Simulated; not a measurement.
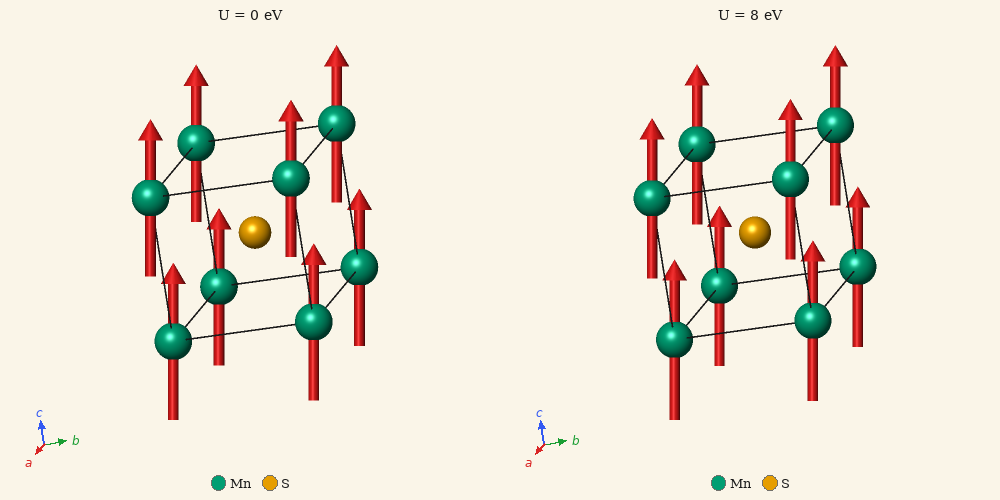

MnS, rock salt (NaCl type), space group Fm-3m (No. 225), a = 5.209 Å, b = 5.209 Å, c = 5.209 Å, α = 90.00°, β = 90.00°, γ = 90.00°. The run's cell of 2 atoms at the smallest and the largest U, with site moments above 0.25 μB as arrows (red up, blue down). The cell is a structure as deposited in the Crystallography Open Database.

One fixed geometry was run with a growing Hubbard U on Mn d. Alike in all runs: unnamed code; functional PBEsol; potentials built-in PAW; cutoff 420 eV; k mesh 9 × 9 × 9 on the run's cell of 2 atoms; occupations fermi-dirac, width 0.05 eV; collinear spin, ferromagnetic start; no spin-orbit coupling.

| U (eV) | gap (eV) | mean size of the moment on Mn (μB) | pressure (GPa) |
| --- | --- | --- | --- |
| 0 | metal | 4.18 | -7.3 |
| 1 | metal | 4.33 | -3.9 |
| 2 | metal | 4.42 | -1.2 |
| 3 | ? | ? | ? |
| 4 | 0.90 | 4.49 | 1.2 |
| 5 | 1.01 | 4.52 | 2.2 |
| 6 | 1.06 | 4.54 | 3.1 |
| 8 | 1.13 | 4.58 | 4.9 |

**What would you expect at U = 3 eV?**

At U = 3 eV the run gave a gap of 0.44 eV, 4.46 μB on Mn and a pressure of 0.1 GPa. A straight line between the neighbouring rows gives 4.46 μB, which is close.

**Where does the gap open?**

Between U = 2 and 3 eV; it reaches 1.13 eV at U = 8 eV.

Total energies at different U can't be compared. Each run keeps the state that it reached from its start, which need not be the lowest. Gaps are the least found on the k-mesh, which misses some points of high symmetry; where the band edges lie there, the true gap is smaller, at times by an eV.

Caveat: a cell with one magnetic atom can't hold antiferromagnetic order, which such compounds often take.

Run times: 8 timed runs behind this (inputs of 2 atoms) needed 4.7 to 5.6 s of wall time each (median 5.4 s), on 2 threads of Arm Neoverse V1. Launch command: `dft run input.yaml --threads 2 --pin off --max-ram 5632MiB --backend cpu --events-out ev --progress --plain --runs-dir out`. The hosts were shared, so the times are rough. The program was a development build.
